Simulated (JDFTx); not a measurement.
## Energy of TiS along an even scaling of the cell

System: TiS (P-6m2, 2 atoms in the cell).
Method: Kohn-Sham DFT of a periodic cell, PBE, PseudoDojo-SR-PBE-0.5-standard, no spin polarisation (JDFTx 1.7.0 (patched build)).

The 7 runs differ only in the geometry, by an even scaling of the cell at fixed fractional positions. The structure derives from a Materials Project entry.

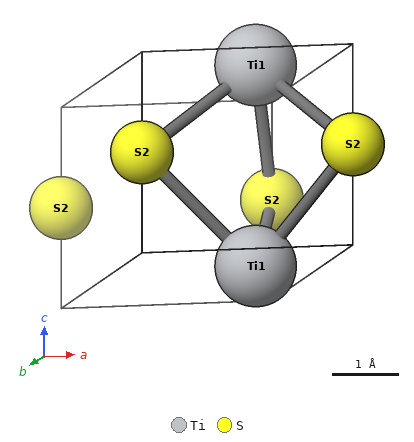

Figure 1. The structure of run 4 (ball-and-stick view of the cell of the calculation, seen at an oblique angle; atoms are numbered from 1 in the order of the input).

**Input of run 4**
```
lattice \
    6.1740579794    -3.0870289898     0.0000000000 \
    0.0000000000     5.3468910546     0.0000000000 \
    0.0000000000     0.0000000000     6.0793663138
coords-type Lattice
ion Ti     0.6666666667     0.3333333333     0.0000000000 1
ion S      0.0000000000     0.0000000000     0.5000000000 1

ion-species pseudo/Ti.upf
ion-species pseudo/S.upf
elec-cutoff 42
elec-ex-corr gga-PBE
kpoint-folding 9 9 8
elec-smearing Fermi 0.0018374661
elec-n-bands 15
electronic-SCF nIterations 100 energyDiffThreshold 1e-08
electronic-minimize nIterations 30 energyDiffThreshold 1e-7
forces-output-coords Cartesian

dump-name run.$VAR
dump End Ecomponents EigStats BandEigs Kpoints Forces Stress
```

Command:
```bash
jdftx -c 1 -i TiS.in -o TiS.out
```

Run 3 differs from it as follows:
```diff
-    6.1740579794    -3.0870289898     0.0000000000 \
-    0.0000000000     5.3468910546     0.0000000000 \
-    0.0000000000     0.0000000000     6.0793663138
+    6.1326201001    -3.0663100501     0.0000000000 \
+    0.0000000000     5.3110047986     0.0000000000 \
+    0.0000000000     0.0000000000     6.0385639683
```

**Results, with one run withheld**

```csv
run,volume per atom (Å³),"free energy per atom, from the lowest run given (meV)",pressure (GPa)
1,13.978,27.85,10.37
2,14.275,12.17,6.58
3,14.572,?,?
4,14.870,0.00,0.17
5,15.167,2.22,−2.55
6,15.465,9.24,−4.99
7,15.762,20.55,−7.18
```

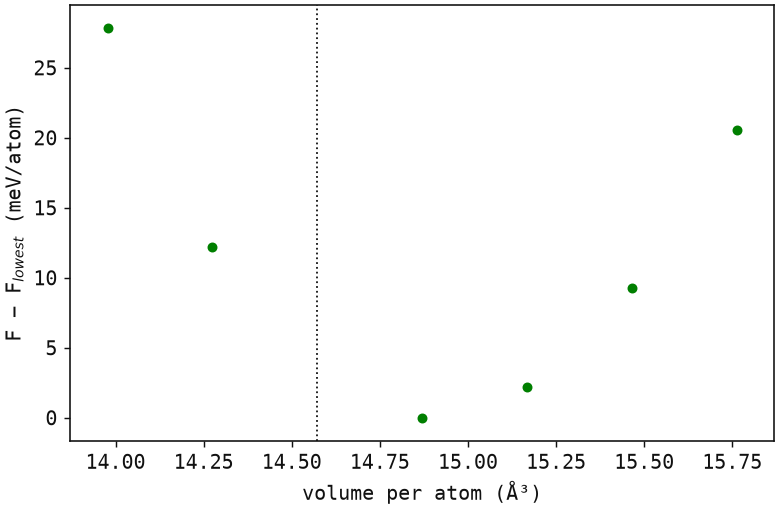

Figure 2. Free energy per atom of the runs given; the dotted line marks run 3.

Fit the runs given and predict run 3.

A cubic polynomial in V^(−2/3) (the Birch–Murnaghan form), fitted to the 6 runs given, misses them by at most 0.01 meV per atom. With x = V^(−2/3) − 0.16517 Å⁻², it reads F = −0.012939 − 63.533 x + 5.4672e+05 x² + 7.0793e+05 x³ (meV per atom). At run 3 it gives 3.12 meV per atom, and the run itself gives 3.12. The slope of the fit gives a pressure −dF/dV of 3.23 GPa there, and the run prints 3.20 GPa. The fit has its minimum at 14.889 Å³ per atom, where V d²F/dV² gives 143 GPa. Cell shape and fractional positions are held, so this is the stiffness under even scaling; the relaxed bulk modulus wasn't computed.

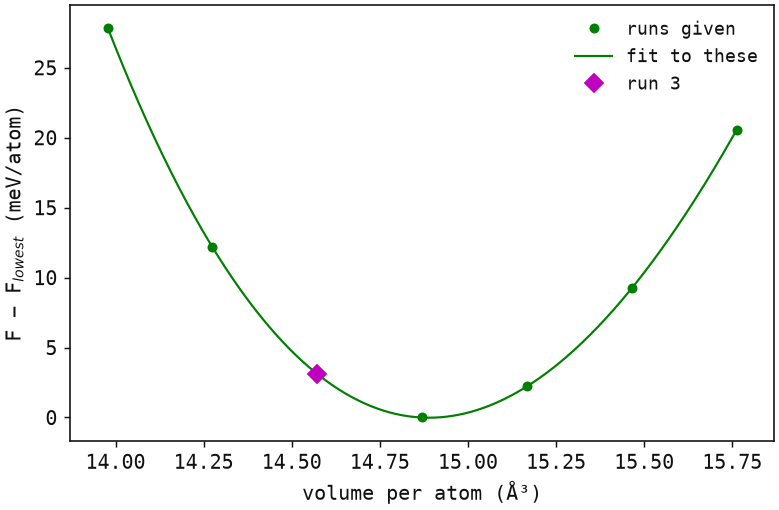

Figure 3. The fit and the withheld run.

**Some lines of the output (run 3)**
```
[...]
unit cell volume = 196.678
     Etot =      -68.6812323682111980
        F =      -68.6813313330440991
	HOMO-LUMO gap: +0.003730
	Optical gap  : +0.013803 at state 50 ( [ +0.222222 +0.333333 +0.000000 ] spin 0 )
```

Timing: 7 timed runs behind this (PBE equation of state; inputs of 2 atoms) took 85 s to 1.9 min of wall time each (median 1.7 min), on one thread of Arm Neoverse V1. The hosts were shared, so the times are rough.
